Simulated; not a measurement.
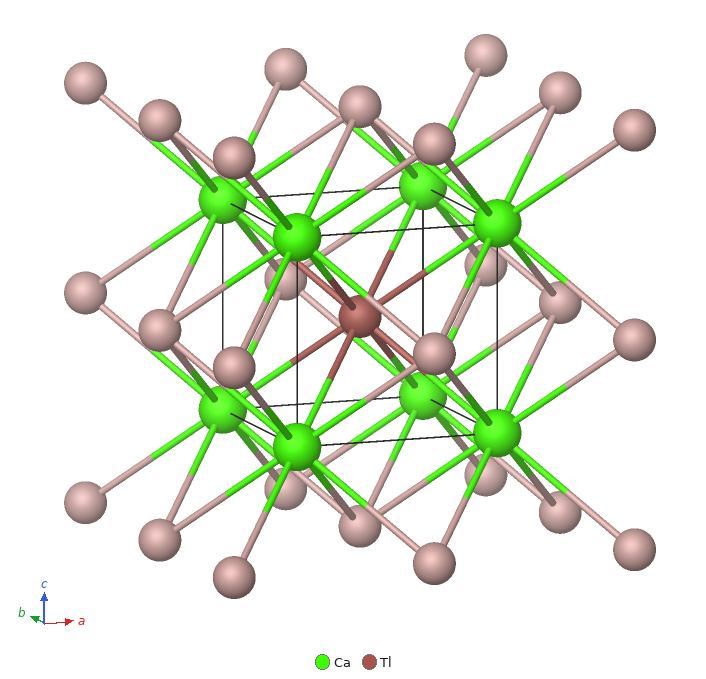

A ball-and-stick picture of a crystal structure, seen slightly off an axis. Atoms at the boundary of the simulation cell (the box) are drawn once for each face, edge or corner they touch. Every bond is drawn to its end, so some atoms lie outside the box, in fainter colours.

```yaml
crystal:
  lattice:
    - [3.90348, 0.00000, 0.00000]
    - [0.00000, 3.90348, 0.00000]
    - [0.00000, 0.00000, 3.90348]
  atoms:
    - { symbol: Ca, position: [0.00000, 0.00000, 0.00000] }
    - { symbol: Tl, position: [0.50000, 0.50000, 0.50000] }
```

Method used: DFT, PAW plane waves, r2SCAN. It ran with a basis cut at 500 eV, a 9×9×9 grid in reciprocal space, Fermi-Dirac smearing of 0.1 eV, no spin polarisation.

> List the Bader charges.

Ca +1.34 e; Tl -1.34 e.

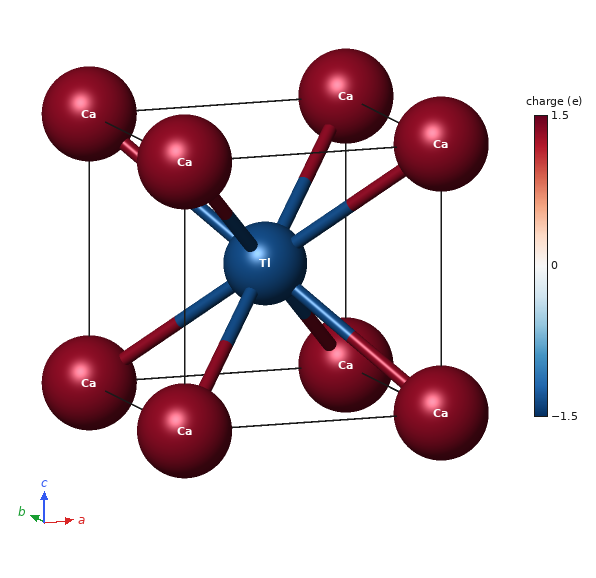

The atoms coloured by those charges.

Origin: a structure as deposited in the Crystallography Open Database, scaled to 104.5 % of the listed volume; unrelaxed. It was run through an electronic-structure code as a DFT input.

The run behind this (2 atoms in its input) took 8.9 s (wall time) on one thread (processor not recorded). The program was a development build.
